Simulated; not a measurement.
Geometry relaxation of Sn$_{16}$O$_{17}$ (charge −2) (part 1 of 3)

- system: Sn$_{16}$O$_{17}$ (defect cell, 33 atoms in the cell, total charge −2)
- method: DFT PBE, scalar-relativistic, plane waves, PAW, no spin polarisation

The structure derives from a Materials Project entry. It belongs to a series of runs on one base structure; here: O interstitial, charge -2, atoms relaxed at the host's cell.

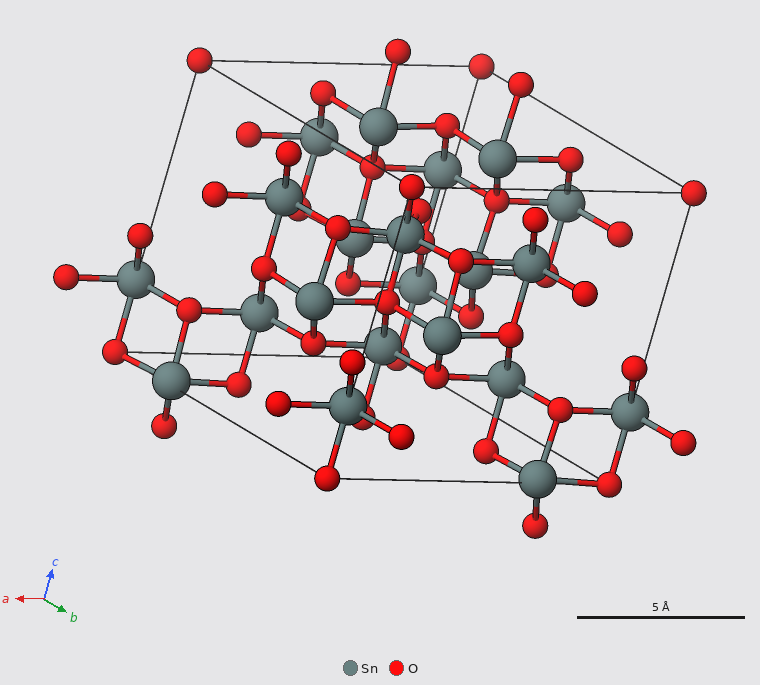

Fig. 1: The structure as given in the input (ball-and-stick view of the cell of the calculation, seen at an oblique angle; bonded neighbours outside the cell are drawn too). Near neighbours in the crystal (not all of them lie inside the picture): Sn has 4 O at 2.22 to 2.36 Å; Sn has 5 O at 1.95 to 2.11 Å; O has 4 Sn at 2.11 to 2.36 Å; O has 1 Sn at 1.95 Å.

**The input**
```yaml
crystal:
  lattice:
    - [-7.7365256589, 0.0, -5.0662403107]
    - [7.7365256589, 0.0, -5.0662403107]
    - [0.0, -7.7365256589, 5.0662403107]
  atoms:
    - { symbol: Sn, position: [0.2557065299, 0.7557065299, 0.25] }
    - { symbol: Sn, position: [0.5045239146, 0.0049066094, 0.75] }
    - { symbol: Sn, position: [0.5045239146, 0.5045239146, 0.2496173052] }
    - { symbol: Sn, position: [0.0049066094, 0.0049066094, 0.2503826948] }
    - { symbol: Sn, position: [0.254113905, 0.254113905, 0.75] }
    - { symbol: Sn, position: [0.788247545, 0.788247545, 0.75] }
    - { symbol: Sn, position: [0.7557065299, 0.2557065299, 0.25] }
    - { symbol: Sn, position: [0.0049066094, 0.5045239146, 0.75] }
    - { symbol: Sn, position: [0.7326308017, 0.4915319085, -0.0089011068] }
    - { symbol: Sn, position: [0.9891299695, 0.7304448385, 0.491314869] }
    - { symbol: Sn, position: [0.9891299695, 0.2478151004, 0.008685131] }
    - { symbol: Sn, position: [0.4915319085, 0.7326308017, -0.0089011068] }
    - { symbol: Sn, position: [0.7304448385, 0.9891299695, 0.491314869] }
    - { symbol: Sn, position: [0.2504330153, 0.4915319085, 0.5089011068] }
    - { symbol: Sn, position: [0.2478151004, 0.9891299695, 0.008685131] }
    - { symbol: Sn, position: [0.4915319085, 0.2504330153, 0.5089011068] }
    - { symbol: O, position: [0.7451405949, 0.4962202698, 0.2508154615] }
    - { symbol: O, position: [-0.0021212213, 0.74883599, 0.75] }
    - { symbol: O, position: [-0.0045951917, 0.2443251334, 0.2491845385] }
    - { symbol: O, position: [0.4962202698, 0.7451405949, 0.2508154615] }
    - { symbol: O, position: [0.74883599, -0.0021212213, 0.75] }
    - { symbol: O, position: [0.2430069298, 0.4942024805, 0.75] }
    - { symbol: O, position: [0.2443251334, -0.0045951917, 0.2491845385] }
    - { symbol: O, position: [0.4942024805, 0.2430069298, 0.75] }
    - { symbol: O, position: [0.74883599, 0.74883599, 0.5009572114] }
    - { symbol: O, position: [0.9978787787, 0.9978787787, 0.9990427886] }
    - { symbol: O, position: [-0.0045951917, 0.4962202698, 0.501079675] }
    - { symbol: O, position: [0.4962202698, -0.0045951917, 0.501079675] }
    - { symbol: O, position: [0.7451405949, 0.2443251334, 0.998920325] }
    - { symbol: O, position: [0.2443251334, 0.7451405949, 0.998920325] }
    - { symbol: O, position: [0.2430069298, 0.2430069298, 0.4988044493] }
    - { symbol: O, position: [0.4942024805, 0.4942024805, 1.0011955507] }
    - { symbol: O, position: [0.5955202931, 0.5955202931, 0.75] }
  host:
    lattice:
      - [3.8682628294, 0.0, 0.0]
      - [0.0, 3.8682628294, 0.0]
      - [0.0, 0.0, 5.0662403107]
    atoms:
      - { symbol: Sn, position: [0.0, 0.5, 0.2287756745] }
      - { symbol: Sn, position: [0.5, 0.0, 0.7712243255] }
      - { symbol: O, position: [0.5, 0.5, 0.0] }
      - { symbol: O, position: [0.0, 0.0, 0.0] }
total_charge: -2
basis:
  ecutwfc: 420
  xc_grid: 2
kpoints:
  mp_grid: { grid: [3, 3, 3], shift: [0.0, 0.0, 0.0] }
hamiltonian:
  xc: pbe
scf:
  occupations: { method: gaussian, width: 0.02 }
output:
  forces: true
  stress: false
  eigenvalues: true
  charged_corrections:
    defect_position: [0.52083333, 0.52083333, 0.75]
    epsilon: [[22.126, 0.0, 0.0], [0.0, 22.126, 0.0], [0.0, 0.0, 11.7743]]
  write_density: true
  write_potential: true
  elf: true
  volumetric_format: npy
relax:
  adjacent_minimum: "off"
  f_tol: 0.025
  max_steps: 45
```

Hardware: 4 threads of Intel Xeon @ 2.50GHz (Skylake/Cascade Lake), 189 GiB of memory available, shared host.

Launch command:
```bash
dft run input.yaml --threads 4 --pin off --max-ram 10240MiB --backend cpu --events-out ev --progress --plain --runs-dir out
```

**Output**
```
Engine: dft, x86_64-unknown-linux-gnu
Pseudopotentials: kind: paw
Pseudopotential: Sn, paw, valence charge 14, recommended cutoff 420 eV (normal), Sn.paw
Pseudopotential: O, paw, valence charge 6, recommended cutoff 420 eV (normal), O.paw
Functional definition: PBE
  parameter kappa = 0.804
  parameter beta = 0.06672455060314922
  exchange = pbe_x(kappa = kappa, mu = beta*pi^2/3)
  correlation = pbe_c(beta = beta)
Crystal: 33 atoms, lattice volume = 606.468 Å³
Basis set: ecut = 420 eV, 11877 PW (Γ), exchange–correlation on 128×128×128 points (8 copies of the dense FFT grid, shifted against one another)
Bands: 197, of which v1, the nominal top of the filled ones, is band 164 counted from 1 (163 counted from 0)
Symmetry: 8 space group operations
Space group: I4mm (ITA 107), of the structure as read, at distance tolerance 8.5e-5 Å
k-points: 6 of 27 (time reversal used)
Non-local potential: Sn, projectors of the file, l = 0: 2, l = 1: 2, l = 2: 2, l = 3: 2
Non-local potential: O, projectors of the file, l = 0: 2, l = 1: 2, l = 2: 1
PAW form: soft (Blöchl's): semilocal exchange-correlation on the pseudo side does not see the compensation charge
PAW one-centre angular grid: Sn, 590 points (default); XC on 64 Gauss nodes
PAW one-centre angular grid: O, 110 points (default); XC on 64 Gauss nodes
Initial density: superposition of atomic densities (neutral atoms scaled as one to the charged cell's electrons: chi_scale 0, normalization atom), corrected by the library's trained network
Initial wavefunctions: pseudopotential atomic-orbital guess
Functional: x = pbe(κ = 0.804, μ = 0.2195149727645171), c = pbe(β = 0.06672455060314922)
SCF iter   1: F=—  HF=-106014.537209 eV  |F-HF|=—  |Δ(HF+E_count)|=         —  Δρ=1.82e-2  dr2=2.85e0  ethr=1.77e-3  ⟨swp⟩=6.3  Hψ=4654  notcnv=0  defer=30
preconditioner: auto → LDOS  [insulator: Δε(μ)=0.112 eV  Ē_g=17.472 eV  σ=0.020 eV  W_gap=0.88  n_scr=158 (ndim 8)  ℏωp=27.3 eV  f_vac=0.031  D(μ)=8.63/eV (n_scr^D=42)  ε∞_Penn≈3.4  β→1.0]
SCF iter   2: F=—  HF=-106014.186078 eV  |F-HF|=—  |Δ(HF+E_count)|=   3.51e-1  Δρ=1.87e-2  dr2=2.12e0  ethr=8.67e-4  ⟨swp⟩=3.0  Hψ=2415  notcnv=0  defer=163
SCF iter   3: F=—  HF=-106013.642647 eV  |F-HF|=—  |Δ(HF+E_count)|=   5.43e-1  Δρ=5.93e-3  dr2=2.31e-1  ethr=6.48e-4  ⟨swp⟩=3.5  Hψ=2042  notcnv=0  defer=163
SCF iter   4: F=—  HF=-106013.603407 eV  |F-HF|=—  |Δ(HF+E_count)|=   3.92e-2  Δρ=2.05e-3  dr2=3.10e-2  ethr=7.05e-5  ⟨swp⟩=2.8  Hψ=1821  notcnv=0  defer=158
SCF iter   5: F=—  HF=-106013.600706 eV  |F-HF|=—  |Δ(HF+E_count)|=   2.70e-3  Δρ=1.14e-3  dr2=7.01e-3  ethr=9.44e-6  ⟨swp⟩=2.0  Hψ=1451  notcnv=0  defer=158
SCF iter   6: F=—  HF=-106013.600668 eV  |F-HF|=—  |Δ(HF+E_count)|=   3.83e-5  Δρ=5.71e-4  dr2=1.91e-3  ethr=2.14e-6  ⟨swp⟩=2.0  Hψ=1676  notcnv=0  defer=158
SCF iter   7: F=—  HF=-106013.600337 eV  |F-HF|=—  |Δ(HF+E_count)|=   3.31e-4  Δρ=2.39e-4  dr2=3.24e-4  ethr=5.82e-7  ⟨swp⟩=2.0  Hψ=1840  notcnv=0  defer=158
SCF iter   8: F=—  HF=-106013.600332 eV  |F-HF|=—  |Δ(HF+E_count)|=   5.60e-6  Δρ=1.35e-4  dr2=1.13e-4  ethr=9.87e-8  ⟨swp⟩=2.0  Hψ=1433  notcnv=0  defer=158
SCF iter   9: F=—  HF=-106013.600322 eV  |F-HF|=—  |Δ(HF+E_count)|=   9.44e-6  Δρ=8.38e-5  dr2=4.39e-5  ethr=3.45e-8  ⟨swp⟩=2.0  Hψ=1432  notcnv=0  defer=158
SCF iter  10: F=—  HF=-106013.600318 eV  |F-HF|=—  |Δ(HF+E_count)|=   4.43e-6  Δρ=5.37e-5  dr2=1.83e-5  ethr=1.34e-8  ⟨swp⟩=2.0  Hψ=2004  notcnv=0  defer=158
SCF iter  11: F=-106013.600315 eV  HF=-106013.600316 eV  |F-HF|=5.71e-7  |Δ(HF+E_count)|=   1.93e-6  Δρ=1.54e-5  dr2=1.08e-6  ethr=4.76e-9  ⟨swp⟩=17.3  Hψ=11464  notcnv=0
SCF 1 converged in 11 iterations: F = -106013.600315 eV  dr2 = 1.08e-6
  greatest PAW one-centre occupation: 0.995 electrons in one spin orbital (limit 2), on the Sn atom at site 5 (counted from 0), in its partial waves of l = 2
relax step   1: F+E_penalty+E_count = -106013.60031516 eV  Δ(F+E_penalty+E_count) = +0.000e0 eV  max|allowed force component| = 4.499e-1 eV/Å  Δτ_max = 0.0000 Å  (11 SCF iters, dr2 threshold 1.56e-5 eV, accepted)
Initial density: handed on by an earlier stage of this run
Initial wavefunctions: those handed on with the density
iter 1 solved again at ethr=1.18e-5 eV; its pass at ethr=3.10e-3 eV (dr2=3.86e-2 eV) is discarded
SCF iter   1: F=—  HF=-106013.629786 eV  |F-HF|=—  |Δ(HF+E_count)|=         —  Δρ=3.04e-3  dr2=3.84e-2  ethr=1.18e-5  ⟨swp⟩=2.2  Hψ=3541  notcnv=0  defer=156
preconditioner: auto → LDOS  [insulator: Δε(μ)=0.107 eV  Ē_g=17.726 eV  σ=0.020 eV  W_gap=0.88  n_scr=158 (ndim 8)  ℏωp=27.3 eV  f_vac=0.024  D(μ)=8.63/eV (n_scr^D=42)  ε∞_Penn≈3.4  β→1.0]
SCF iter   2: F=—  HF=-106013.624137 eV  |F-HF|=—  |Δ(HF+E_count)|=   5.65e-3  Δρ=1.56e-3  dr2=1.20e-2  ethr=1.17e-5  ⟨swp⟩=2.5  Hψ=2060  notcnv=0  defer=156
SCF iter   3: F=—  HF=-106013.621032 eV  |F-HF|=—  |Δ(HF+E_count)|=   3.11e-3  Δρ=6.57e-4  dr2=3.37e-3  ethr=3.65e-6  ⟨swp⟩=2.0  Hψ=2052  notcnv=0  defer=156
SCF iter   4: F=—  HF=-106013.620497 eV  |F-HF|=—  |Δ(HF+E_count)|=   5.34e-4  Δρ=3.62e-4  dr2=8.62e-4  ethr=1.03e-6  ⟨swp⟩=2.0  Hψ=1423  notcnv=0  defer=156
SCF iter   5: F=—  HF=-106013.620421 eV  |F-HF|=—  |Δ(HF+E_count)|=   7.60e-5  Δρ=2.79e-4  dr2=4.44e-4  ethr=2.63e-7  ⟨swp⟩=2.0  Hψ=1418  notcnv=0  defer=156
SCF iter   6: F=—  HF=-106013.620376 eV  |F-HF|=—  |Δ(HF+E_count)|=   4.52e-5  Δρ=1.43e-4  dr2=1.14e-4  ethr=1.35e-7  ⟨swp⟩=2.0  Hψ=1435  notcnv=0  defer=156
SCF iter   7: F=—  HF=-106013.620363 eV  |F-HF|=—  |Δ(HF+E_count)|=   1.37e-5  Δρ=6.67e-5  dr2=2.31e-5  ethr=3.48e-8  ⟨swp⟩=2.0  Hψ=1460  notcnv=0  defer=156
SCF iter   8: F=-106013.620360 eV  HF=-106013.620363 eV  |F-HF|=2.75e-6  |Δ(HF+E_count)|=   6.21e-9  Δρ=2.96e-5  dr2=4.15e-6  ethr=3.86e-9  ⟨swp⟩=17.7  Hψ=10753  notcnv=0
SCF 2 converged in 8 iterations: F = -106013.620360 eV  dr2 = 4.15e-6
  Residual-converged pass: ⟨swp⟩=1.2  Hψ=1207  notcnv=0  max |occ|·‖R‖ = 7.0e-9 eV (tolerance 1.0e-8 eV)  dr2=4.15e-6  dr2_onsite=1.70e-7  max |Δocc| = 1.8e-15
relax step   2: F+E_penalty+E_count = -106013.62035977 eV  Δ(F+E_penalty+E_count) = -2.004e-2 eV  max|allowed force component| = 2.376e-1 eV/Å  Δτ_max = 0.0566 Å  (8 SCF iters, dr2 threshold 1.27e-5 eV, accepted)
SCF iter   1: F=—  HF=-106013.648443 eV  |F-HF|=—  |Δ(HF+E_count)|=         —  Δρ=1.34e-3  dr2=8.45e-3  ethr=2.26e-5  ⟨swp⟩=3.0  Hψ=2407  notcnv=0  defer=153
preconditioner: auto → LDOS  [insulator: Δε(μ)=0.073 eV  Ē_g=17.786 eV  σ=0.020 eV  W_gap=0.87  n_scr=158 (ndim 8)  ℏωp=27.3 eV  f_vac=0.023  D(μ)=8.63/eV (n_scr^D=42)  ε∞_Penn≈3.4  β→1.0]
SCF iter   2: F=—  HF=-106013.647294 eV  |F-HF|=—  |Δ(HF+E_count)|=   1.15e-3  Δρ=7.42e-4  dr2=3.38e-3  ethr=2.58e-6  ⟨swp⟩=2.0  Hψ=2358  notcnv=0  defer=156
SCF iter   3: F=—  HF=-106013.646412 eV  |F-HF|=—  |Δ(HF+E_count)|=   8.82e-4  Δρ=2.64e-4  dr2=6.40e-4  ethr=1.03e-6  ⟨swp⟩=2.0  Hψ=1981  notcnv=0  defer=156
SCF iter   4: F=—  HF=-106013.646304 eV  |F-HF|=—  |Δ(HF+E_count)|=   1.09e-4  Δρ=1.42e-4  dr2=1.32e-4  ethr=1.95e-7  ⟨swp⟩=2.5  Hψ=1963  notcnv=0  defer=156
SCF iter   5: F=—  HF=-106013.646294 eV  |F-HF|=—  |Δ(HF+E_count)|=   9.21e-6  Δρ=1.08e-4  dr2=6.34e-5  ethr=4.02e-8  ⟨swp⟩=2.0  Hψ=1411  notcnv=0  defer=156
SCF iter   6: F=—  HF=-106013.646288 eV  |F-HF|=—  |Δ(HF+E_count)|=   5.97e-6  Δρ=6.18e-5  dr2=2.01e-5  ethr=1.93e-8  ⟨swp⟩=2.0  Hψ=1466  notcnv=0  defer=156
SCF iter   7: F=—  HF=-106013.646286 eV  |F-HF|=—  |Δ(HF+E_count)|=   2.44e-6  Δρ=2.95e-5  dr2=4.39e-6  ethr=6.13e-9  ⟨swp⟩=2.0  Hψ=1435  notcnv=0  defer=156
SCF iter   8: F=-106013.646285 eV  HF=-106013.646286 eV  |F-HF|=4.65e-7  |Δ(HF+E_count)|=   6.98e-8  Δρ=1.30e-5  dr2=7.48e-7  ethr=1.08e-9  ⟨swp⟩=16.7  Hψ=9421  notcnv=0
SCF 3 converged in 8 iterations: F = -106013.646285 eV  dr2 = 7.48e-7
relax step   3: F+E_penalty+E_count = -106013.64628544 eV  Δ(F+E_penalty+E_count) = -2.593e-2 eV  max|allowed force component| = 7.671e-2 eV/Å  Δτ_max = 0.0182 Å  (8 SCF iters, dr2 threshold 3.53e-6 eV, accepted)
SCF iter   1: F=—  HF=-106013.647753 eV  |F-HF|=—  |Δ(HF+E_count)|=         —  Δρ=9.10e-4  dr2=1.93e-3  ethr=7.21e-6  ⟨swp⟩=3.0  Hψ=2635  notcnv=0  defer=153
preconditioner: auto → LDOS  [insulator: Δε(μ)=0.113 eV  Ē_g=17.776 eV  σ=0.020 eV  W_gap=0.88  n_scr=158 (ndim 8)  ℏωp=27.3 eV  f_vac=0.024  D(μ)=8.63/eV (n_scr^D=42)  ε∞_Penn≈3.4  β→1.0]
SCF iter   2: F=—  HF=-106013.647954 eV  |F-HF|=—  |Δ(HF+E_count)|=   2.01e-4  Δρ=5.38e-4  dr2=1.72e-3  ethr=5.88e-7  ⟨swp⟩=2.2  Hψ=2347  notcnv=0  defer=153
SCF iter   3: F=—  HF=-106013.647505 eV  |F-HF|=—  |Δ(HF+E_count)|=   4.49e-4  Δρ=1.45e-4  dr2=1.32e-4  ethr=5.24e-7  ⟨swp⟩=2.0  Hψ=2014  notcnv=0  defer=153
SCF iter   4: F=—  HF=-106013.647502 eV  |F-HF|=—  |Δ(HF+E_count)|=   3.28e-6  Δρ=7.13e-5  dr2=4.95e-5  ethr=4.02e-8  ⟨swp⟩=2.0  Hψ=2013  notcnv=0  defer=153
SCF iter   5: F=—  HF=-106013.647546 eV  |F-HF|=—  |Δ(HF+E_count)|=   4.43e-5  Δρ=4.77e-5  dr2=2.54e-5  ethr=1.51e-8  ⟨swp⟩=2.0  Hψ=2008  notcnv=0  defer=153
SCF iter   6: F=—  HF=-106013.647544 eV  |F-HF|=—  |Δ(HF+E_count)|=   2.70e-6  Δρ=2.77e-5  dr2=8.30e-6  ethr=7.73e-9  ⟨swp⟩=2.0  Hψ=1438  notcnv=0  defer=153
SCF iter   7: F=—  HF=-106013.647542 eV  |F-HF|=—  |Δ(HF+E_count)|=   1.81e-6  Δρ=1.03e-5  dr2=1.14e-6  ethr=2.53e-9  ⟨swp⟩=2.0  Hψ=2014  notcnv=0  defer=153
SCF iter   8: F=—  HF=-106013.647542 eV  |F-HF|=—  |Δ(HF+E_count)|=   8.06e-8  Δρ=4.26e-6  dr2=1.09e-7  ethr=3.49e-10  ⟨swp⟩=2.0  Hψ=2008  notcnv=0  defer=153
SCF iter   9: F=-106013.647542 eV  HF=-106013.647542 eV  |F-HF|=2.37e-8  |Δ(HF+E_count)|=   1.00e-8  Δρ=2.35e-6  dr2=3.13e-8  ethr=3.05e-11  ⟨swp⟩=15.0  Hψ=8219  notcnv=0
SCF 4 converged in 9 iterations: F = -106013.647542 eV  dr2 = 3.13e-8
relax step   4: F+E_penalty+E_count = -106013.64754190 eV  Δ(F+E_penalty+E_count) = -1.256e-3 eV  max|allowed force component| = 4.821e-2 eV/Å  Δτ_max = 0.0196 Å  (9 SCF iters, accepted)
SCF iter   1: F=—  HF=-106013.648005 eV  |F-HF|=—  |Δ(HF+E_count)|=         —  Δρ=4.99e-4  dr2=5.39e-4  ethr=1.59e-6  ⟨swp⟩=3.0  Hψ=2702  notcnv=0  defer=153
preconditioner: auto → LDOS  [insulator: Δε(μ)=0.098 eV  Ē_g=17.777 eV  σ=0.020 eV  W_gap=0.88  n_scr=158 (ndim 8)  ℏωp=27.3 eV  f_vac=0.024  D(μ)=8.63/eV (n_scr^D=42)  ε∞_Penn≈3.4  β→1.0]
SCF iter   2: F=—  HF=-106013.648047 eV  |F-HF|=—  |Δ(HF+E_count)|=   4.28e-5  Δρ=2.68e-4  dr2=3.87e-4  ethr=1.64e-7  ⟨swp⟩=2.2  Hψ=2347  notcnv=0  defer=153
SCF iter   3: F=—  HF=-106013.647929 eV  |F-HF|=—  |Δ(HF+E_count)|=   1.18e-4  Δρ=7.11e-5  dr2=2.25e-5  ethr=1.18e-7  ⟨swp⟩=2.0  Hψ=2014  notcnv=0  defer=153
SCF iter   4: F=—  HF=-106013.648005 eV  |F-HF|=—  |Δ(HF+E_count)|=   7.61e-5  Δρ=2.15e-5  dr2=4.00e-6  ethr=6.86e-9  ⟨swp⟩=2.0  Hψ=2013  notcnv=0  defer=153
SCF iter   5: F=—  HF=-106013.648005 eV  |F-HF|=—  |Δ(HF+E_count)|=   2.14e-7  Δρ=1.29e-5  dr2=1.66e-6  ethr=1.22e-9  ⟨swp⟩=2.0  Hψ=2013  notcnv=0  defer=153
SCF iter   6: F=—  HF=-106013.648005 eV  |F-HF|=—  |Δ(HF+E_count)|=   8.37e-8  Δρ=8.38e-6  dr2=6.67e-7  ethr=5.06e-10  ⟨swp⟩=2.0  Hψ=1438  notcnv=0  defer=153
SCF iter   7: F=—  HF=-106013.648005 eV  |F-HF|=—  |Δ(HF+E_count)|=   9.00e-8  Δρ=4.44e-6  dr2=2.19e-7  ethr=2.03e-10  ⟨swp⟩=2.0  Hψ=2008  notcnv=0  defer=153
SCF iter   8: F=-106013.648005 eV  HF=-106013.648005 eV  |F-HF|=1.75e-8  |Δ(HF+E_count)|=   3.39e-8  Δρ=1.87e-6  dr2=2.70e-8  ethr=3.05e-11  ⟨swp⟩=14.0  Hψ=7940  notcnv=0
SCF 5 converged in 8 iterations: F = -106013.648005 eV  dr2 = 2.70e-8
relax step   5: F+E_penalty+E_count = -106013.64800500 eV  Δ(F+E_penalty+E_count) = -4.631e-4 eV  max|allowed force component| = 5.442e-3 eV/Å  Δτ_max = 0.0112 Å  (8 SCF iters, accepted)
```

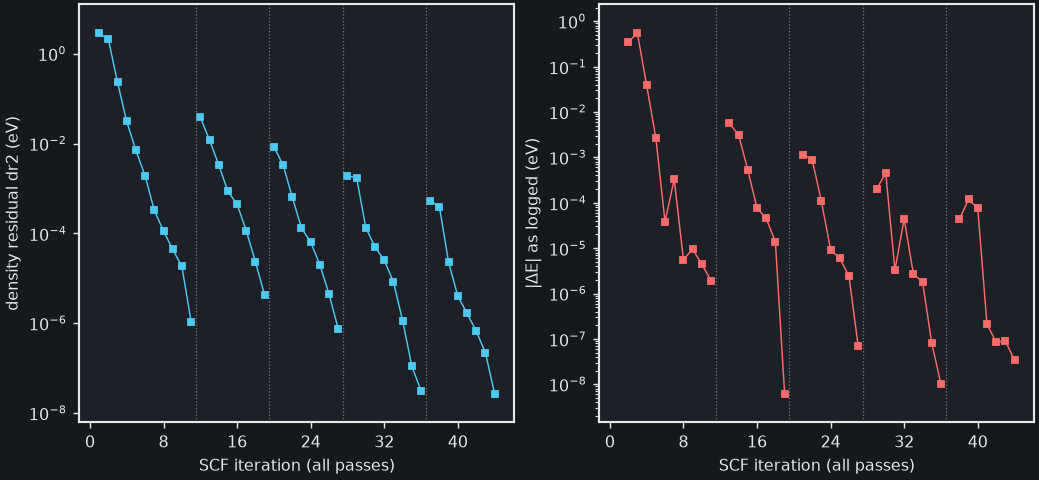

Fig. 2: Convergence of the self-consistent field: density residual dr2 and size of the energy change against the SCF iteration. The dotted lines part the SCF passes of the relaxation: geometry steps, rejected trials and re-solves on a re-selected basis. The 5 passes take 8 to 11 iterations each, 44 in all.

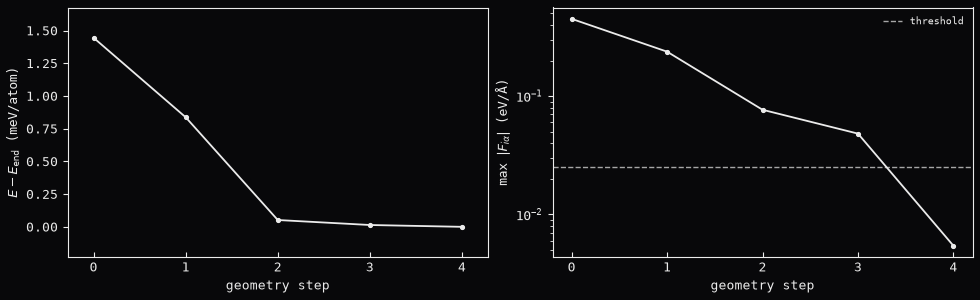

Fig. 3: Progress of the relaxation, step by step (the first geometry is step 0 here and step 1 in the log).

The PBE relaxation behind this (33 atoms in its input) needed 4.1 min (wall time) on 4 threads of Intel Xeon at 2.5 GHz (Skylake/Cascade Lake). The machine was shared, so the time is rough. The program was a development build.
